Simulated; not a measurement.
System: HfS₃, space group P2_1/m (No. 11), 8 atoms in the cell.

```cif
data_structure
_symmetry_space_group_name_H-M 'P 1'
_symmetry_Int_Tables_number 1
_cell_length_a 5.1036
_cell_length_b 3.5972
_cell_length_c 8.9846
_cell_angle_alpha 90.000
_cell_angle_beta 97.435
_cell_angle_gamma 90.000
_cell_volume 163.56
loop_
_atom_site_label
_atom_site_type_symbol
_atom_site_fract_x
_atom_site_fract_y
_atom_site_fract_z
_atom_site_occupancy
Hf1 Hf 0.28505 0.75000 0.65473 1
Hf2 Hf 0.71495 0.25000 0.34527 1
S1 S 0.87675 0.75000 0.16991 1
S2 S 0.12325 0.25000 0.83009 1
S3 S 0.23768 0.25000 0.44668 1
S4 S 0.76232 0.75000 0.55332 1
S5 S 0.53020 0.25000 0.82764 1
S6 S 0.46980 0.75000 0.17236 1
```

DFT, r2SCAN, plane waves, PAW, no spin polarisation, 6×8×4 k mesh, 500 eV cutoff.

What does the calculation give for the electronic structure?

There is a gap; over the k points computed it is 1.46 eV (indirect; the smallest direct gap is 1.52 eV). The upper group of valence states starts about 6.0 eV under the valence-band top, with a gap beneath it; it holds about 32 electrons a cell.

Spin-orbit coupling is left out, which matters for Hf.

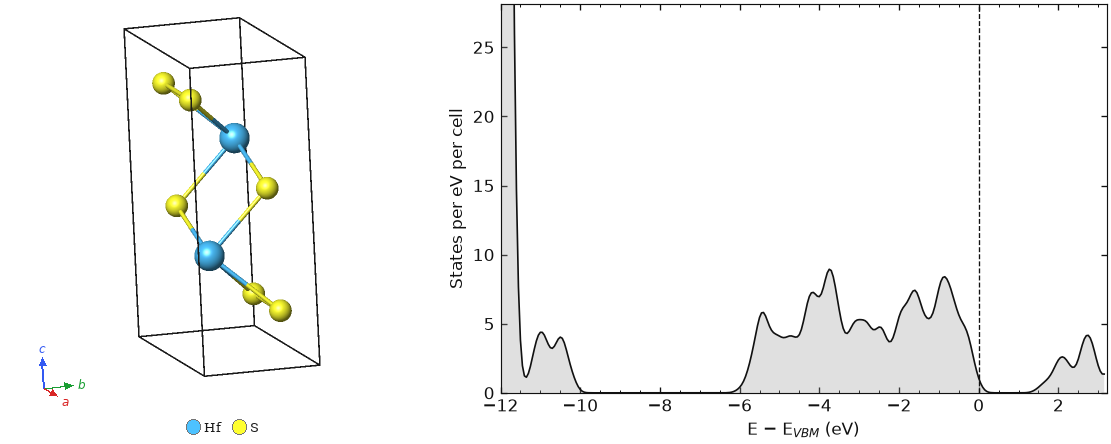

Density of states, beside the structure. Energies are counted from the top of the valence band. The curve is built from the levels of the k mesh with Gaussians 0.3 eV wide, which also blur the band edges.

Cost: the r2SCAN single point behind this (8 atoms in its input) took 14 s of wall time on 4 threads of AMD EPYC 9R14 (Zen 4), with a peak memory of 1.2 GiB. Launch command: `dft run input.yaml --threads 4 --pin off --max-ram 5529MiB --backend cpu --events-out ev --progress --plain --runs-dir out`. The host was shared with other jobs. The program was a development build.
